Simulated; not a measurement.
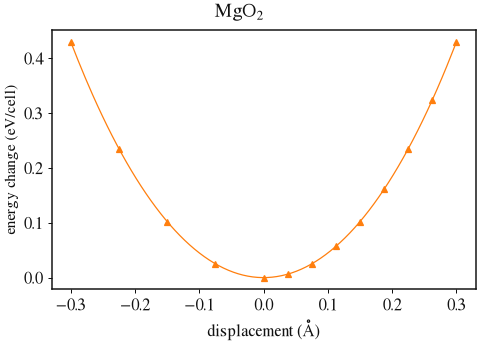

The plot gives the computed energy change against displacement for MgO₂, space group R-3m (No. 166).

Structure:
```
CELL_PARAMETERS angstrom
1.57848 0.91134 3.46195
-1.57848 0.91134 3.46195
0.00000 -1.82267 3.46195
ATOMIC_POSITIONS crystal
Mg 0.00000 0.00000 0.00000
O 0.42912 0.42912 0.42912
O 0.57088 0.57088 0.57088
```

Computed with an electronic-structure code: all atoms of one element of a crystal moved along a line, all else fixed, by plane-wave density functional theory with PAW datasets, free energies less that of the undisturbed cell; scalar-relativistic. Level: r2SCAN, no spin polarisation.

```csv
setting,value
wave cutoff,500 eV
k mesh,12×12×12
occupations,Gaussian
smearing width,0.05 eV
k shift,"(0, 0, 0) (mesh steps)"
start,relaxed
moved element,O
direction,"(0.7071, 0.7071, 0) (Cartesian unit vector)"
```

The points at displacement −0.225, −0.075, 0.15 and 0.3 follow from computed ones by symmetry.

> Does the undistorted structure sit at the bottom of the curve?

Yes: the energy rises on both sides of the starting structure, which is therefore a minimum along this path.

> What does the calculation give for the harmonic force constant k (E = k x²/2 near the start)?

8.93 eV/Å².

The computed values:

```tsv
displacement (Å)	energy change (eV/cell)
-0.3000	0.4301
-0.2250	0.2350
-0.1500	0.1022
-0.0750	0.0252
0.0000	0.0000
0.0375	0.0063
0.0750	0.0252
0.1125	0.0571
0.1500	0.1022
0.1875	0.1613
0.2250	0.2350
0.2625	0.3242
0.3000	0.4301
```

Run times: 9 of the runs behind this (r2SCAN single point; inputs of 3 atoms) took 3.2 to 28 s of wall time each (median 26 s), on one thread of AMD EPYC 9R45 (Zen 5). Launch command: `dft run input.yaml --threads 1 --pin off --max-ram 2560MiB --backend cpu --events-out ev --progress --plain --runs-dir out`. The hosts were shared, and the program was a development build.
